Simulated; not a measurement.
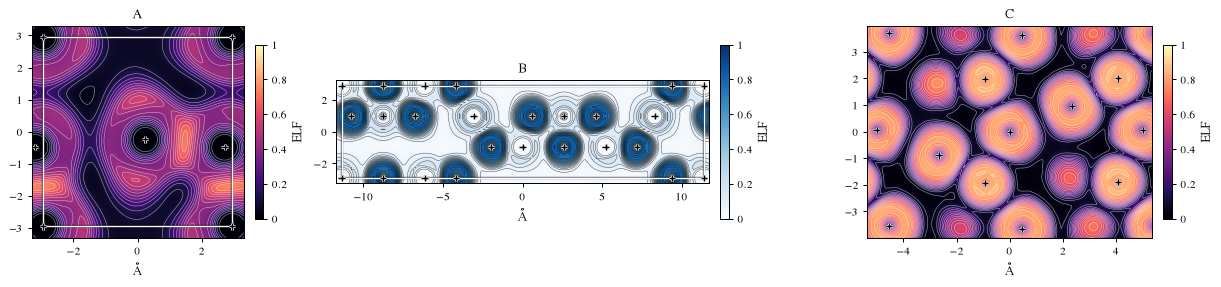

The ELF of 3 systems, each on a plane through atoms (crosses mark nuclei in the plane).

All numbers below come from DFT, PBE, plane-wave PAW, default files, scalar-relativistic, frozen cores.

System 1: Ge, the (001) plane of the conventional cell. Space group P4₃2₁2; computed pressure about 4 GPa in this cell.

System 2: Zn$_{2}$InGaO$_{5}$, the (110) plane of the conventional cell. Space group P6₃/mmc; a structure from a database of computed crystals, not necessarily the ambient phase.

System 3: HfO$_{2}$, the (101) plane of the conventional cell. Space group Pbca; computed pressure about 6 GPa in this cell.

Question: Which map belongs to which system?

Answer: Panel A is system 1, Ge: the plane holds Ge. Ge–Ge (2.48 Å): the ELF peaks at about 0.75 between the atoms. Panel B is system 2, Zn$_{2}$InGaO$_{5}$: the plane holds Zn, In, Ga and O. Ga–O (1.93 Å): the ELF peaks at about 0.80 in the valence shell of O, 0.6 Å from its nucleus, and is about 0.35 at the midpoint. Panel C is system 3, HfO$_{2}$: the plane holds Hf and O. Hf–O (2.04 Å): the ELF peaks at about 0.85 in the valence shell of O, 0.6 Å from its nucleus, and drops to about 0.20 between the two atoms: no localised pair shows between them.

Timing: 3 timed runs behind this (inputs of 12 to 24 atoms) needed 13 s to 5.6 min of wall time each, on one thread of Intel Xeon 6975P-C (Granite Rapids) or Intel Xeon Platinum 8259CL (Skylake/Cascade Lake). Launch command: `dft run input.yaml --threads 1 --pin off --max-ram 3072MiB --backend cpu --events-out ev --progress --plain --runs-dir out`. The hosts were shared with other jobs. The program was a development build.
